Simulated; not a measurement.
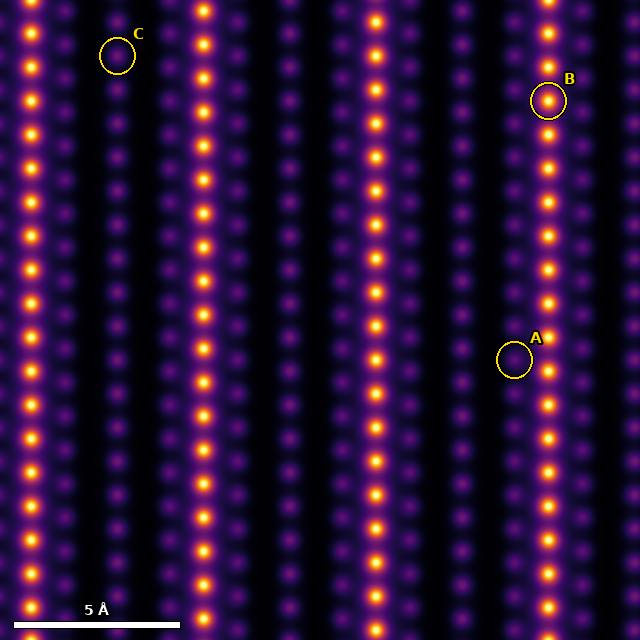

Projected-potential map of NaRhO₂ (R-3m, No. 166) along [310]. Computed as the sum of neutral-atom potentials (tabulated electron scattering factors, B = 0.5 Å²) projected along the beam and smoothed by 0.25 Å; brighter is more positive. Structure used: the geometry relaxed (final pressure about 1.8 GPa) with DFT, PAW plane waves, pbe.

Q: Assign the marked columns.

A: O (1 O per 8.27 Å along the beam; about 25 % of the brightest peak). B: Rh (1 Rh per 8.27 Å along the beam; the brightest kind). C: Na (1 Na per 8.27 Å along the beam; about 30 % of the brightest peak). Brightness is counted from the darkest point of the image.

Timing: the run behind this (4 atoms in its input) needed 20 s of wall time on 2 threads of Arm Neoverse V2, with a peak memory of 0.37 GiB. The host was shared with other jobs. The program was a development build.
